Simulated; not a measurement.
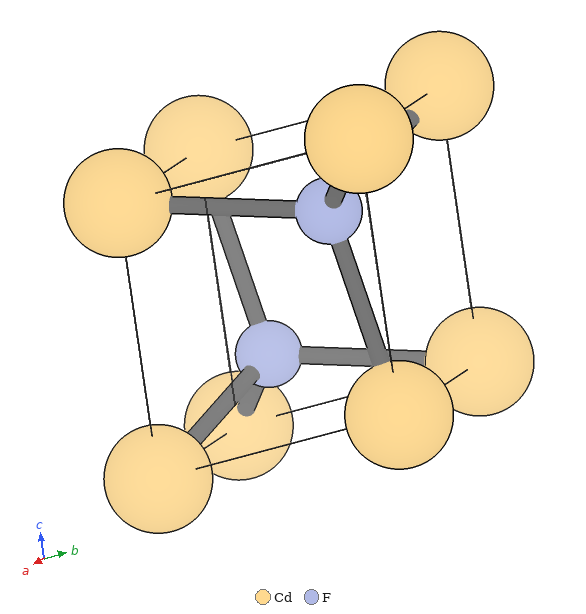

The crystal in a ball-and-stick representation, seen slightly off an axis. The lines enclose the simulation cell; boundary atoms appear with their images.

```yaml
crystal:
  lattice:
    - [0.00000, 2.69688, 2.69688]
    - [2.69688, 0.00000, 2.69688]
    - [2.69688, 2.69688, 0.00000]
  atoms:
    - { symbol: Cd, position: [0.00000, 0.00000, 0.00000] }
    - { symbol: F, position: [0.25000, 0.25000, 0.25000] }
    - { symbol: F, position: [0.75000, 0.75000, 0.75000] }
```

Results below were computed with DFT, PAW plane waves, PBE; the settings were a 420 eV plane-wave basis, k-grid 8×8×8, Fermi-Dirac smearing of 0.1 eV, no spin polarisation.

Q: Predict the Bader charges.

A: Cd +1.48 e; F -0.74 e.

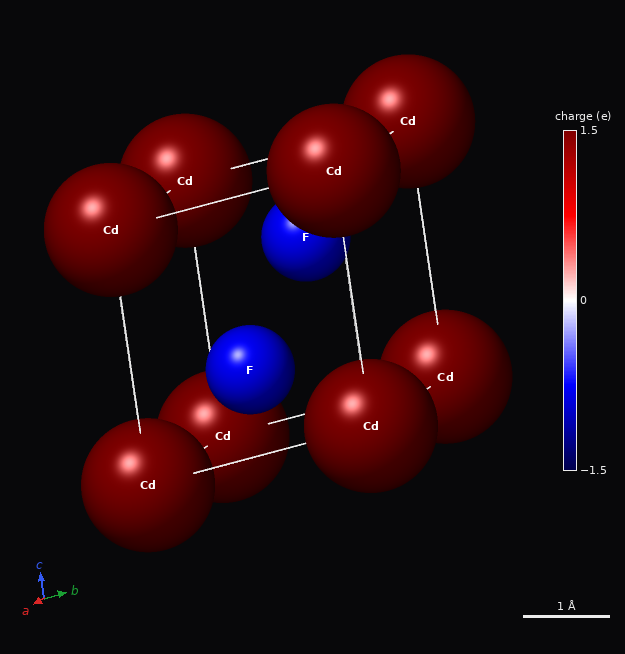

The atoms coloured by those charges.

The picture shows a structure as deposited in the Crystallography Open Database, scaled to 100.3 % of the listed volume; the geometry isn't optimised. A calculation with the program used it as input.

At this level of theory the cell isn't at rest (compressed, at 5 GPa), so its distances can differ from those at equilibrium, the more so the softer the solid.

Timing: the run behind this (3 atoms in its input) took 17 s of wall time on one thread (processor not recorded). The program was a development build.
